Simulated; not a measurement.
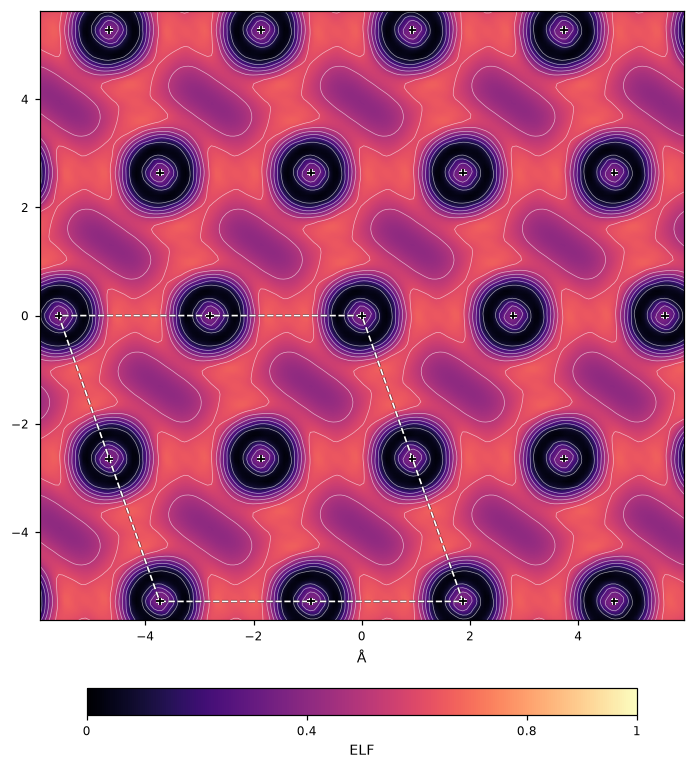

The electron localisation function on a plane through atoms (crosses mark nuclei in the plane).

Computed with DFT PBE, scalar-relativistic, plane waves, PAW.

Candidates:
A. AlCr$_{3}$, a = 5.13 Å, b = 5.13 Å, c = 5.13 Å, α = 110.00°, β = 108.42°, γ = 110.00°. Space group P4/mmm; a cell that goes back to a database of computed crystals (as listed there, or changed since), not necessarily the ambient phase; spin-polarised.
B. Al, a = 5.60 Å, b = 5.60 Å, c = 5.60 Å, α = 109.47°, β = 109.47°, γ = 109.47°. Space group Im-3m; a cell that goes back to a database of computed crystals (as listed there, or changed since), not necessarily the ambient phase.
C. Os, a = 2.75 Å, b = 2.75 Å, c = 4.35 Å, α = 90.00°, β = 90.00°, γ = 120.00°. Space group P6₃/mmc; a cell that goes back to a database of computed crystals (as listed there, or changed since), not necessarily the ambient phase; computed without spin polarisation.

Question: Which system is this?

Answer: Candidate B: Al on the (010) plane of the calculation cell, which holds Al. Al–Al (2.80 Å): the ELF peaks at about 0.65 between the atoms.

Run times: 3 timed runs behind this (PBE cell relaxation; inputs of 2 to 8 atoms) took 11 s to 4.2 min of wall time each, on one thread of Intel Xeon Platinum 8259CL (Skylake/Cascade Lake) or Intel Xeon Platinum 8488C (Sapphire Rapids). The hosts were shared with other jobs. The program was a development build.
